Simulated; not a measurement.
ZrO₂ (slab)

```xyz
36
Lattice="7.1949 0.0000 0.0000 -3.5975 6.2310 0.0000 0.0000 0.0000 27.5590" Properties=species:S:1:pos:R:3 pbc="T T T"
O     1.7987    3.1155    8.0001
O     3.5975    0.0000    8.0001
O    -1.7987    3.1155    8.0001
O     0.0000    0.0000    8.0001
Zr    1.7987    1.0385    8.7343
Zr    0.0000    4.1540    8.7343
Zr    5.3961    1.0385    8.7343
Zr    3.5974    4.1540    8.7343
O     3.5975    2.0770    9.4687
O     1.7988    5.1925    9.4687
O     0.0000    2.0770    9.4687
O    -1.7987    5.1925    9.4687
O     3.5974    4.1540   10.9373
O     5.3961    1.0385   10.9373
O     0.0000    4.1540   10.9373
O     1.7987    1.0385   10.9373
Zr    3.5974    2.0815   11.6660
Zr    1.8004    5.1896   11.6707
Zr   -0.0001    2.0732   11.6500
Zr   -1.8002    5.1898   11.6720
O     5.3600    3.1226   12.4142
O     3.5982    6.1945   12.4481
O     1.8342    3.1212   12.4145
O     3.5978    0.0226   12.3784
O    -1.7046    5.1930   13.8481
O    -0.0017    2.1068   13.7569
O     1.7058    5.1927   13.8456
O     3.5984    2.0264   13.8779
Zr   -1.7598    3.1088   14.5718
Zr    0.0027    0.0052   14.6049
Zr    1.7579    3.1054   14.5721
Zr    3.6032    0.0259   14.5420
O     0.0010    4.0280   15.4474
O     1.7075    1.0596   15.3630
O     3.5953    4.1875   15.3096
O     5.4858    1.0569   15.3641
```

Not relaxed (largest force component 0.9 eV/Å).

All numbers below come from an electronic-structure code, DFT PBE+D3(BJ), scalar-relativistic, plane waves, PAW.

Question: Predict the valence pseudo-density between the atoms.

Answer: Zr–O (2.16 Å): ρ at the midpoint is about 0.59 e/Å³.

Question: Metal or insulator at this level of theory?

Answer: It is gapped, with a Kohn–Sham gap of 3.5 eV on the k-point mesh (the band edges may lie off the mesh, which would make the gap smaller).

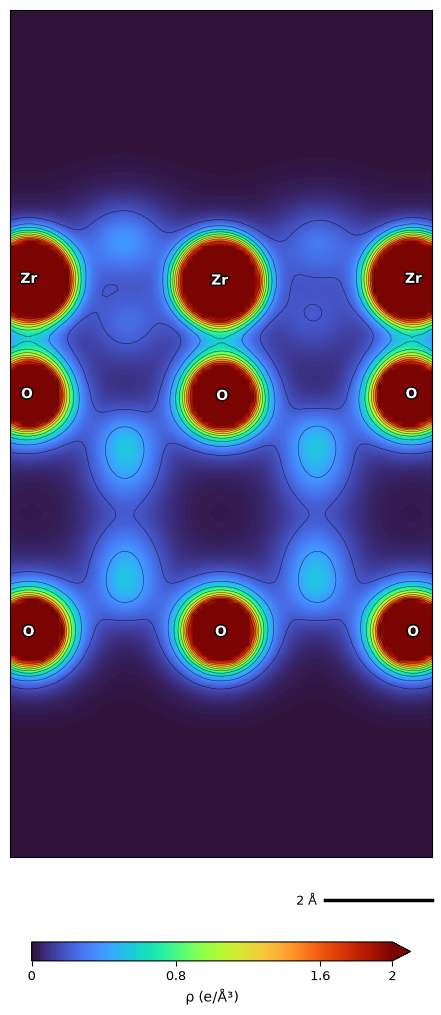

Computed valence pseudo-density on the (100) plane of the calculation cell, a cut from vacuum to vacuum. 

The PBE+D3(BJ) single point behind this (36 atoms in its input) needed 29 s on 8 threads of Arm Neoverse V2, with a peak memory of 4.6 GiB. Command: `dft run input.yaml --threads 8 --pin off --max-ram 20480MiB --backend cpu --events-out ev --progress --plain --runs-dir out`. The host was shared, and the program was a development build.
